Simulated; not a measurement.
O: space group C2/m (No. 12), a = 6.167 Å, b = 3.595 Å, c = 4.635 Å, α = 90.00°, β = 124.29°, γ = 90.00°. Source: the end point of a relaxation at fixed volume with DFT PBE+D3(BJ), scalar-relativistic, plane waves, PAW. Forms under 0.4 % of the area are left out.

Q: Estimate the growth shape by the BFDH rule (face distance proportional to 1/d, absences counted).

A: The forms computed, by share of the surface:

| form | faces | d (Å) | share of area (%) |
| --- | --- | --- | --- |
| {001} | 2 | 3.829 | 30.3 |
| {110} | 4 | 2.937 | 28.6 |
| {2 0 -1} | 2 | 3.060 | 19.2 |
| {1 1 -1} | 4 | 2.813 | 18.9 |
| {200} | 2 | 2.547 | 3.0 |

The crystal is roughly equant (blocky). Widths along a, b and c stand as 1.00 : 1.19 : 1.09.

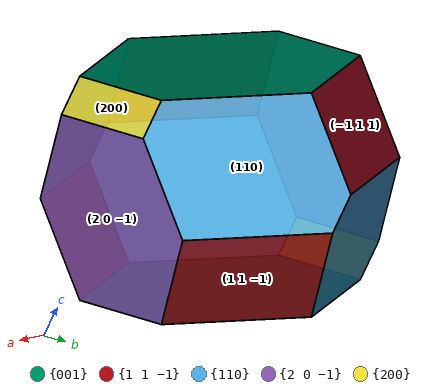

The computed shape, faces indexed. The rule is geometric and ignores bonding and growth conditions.

The PBE+D3(BJ) fixed-volume relaxation behind this (2 atoms in its input) took 91 s (wall time) on one thread of Arm Neoverse V1. The host was shared, so the time is rough. The program was a development build.
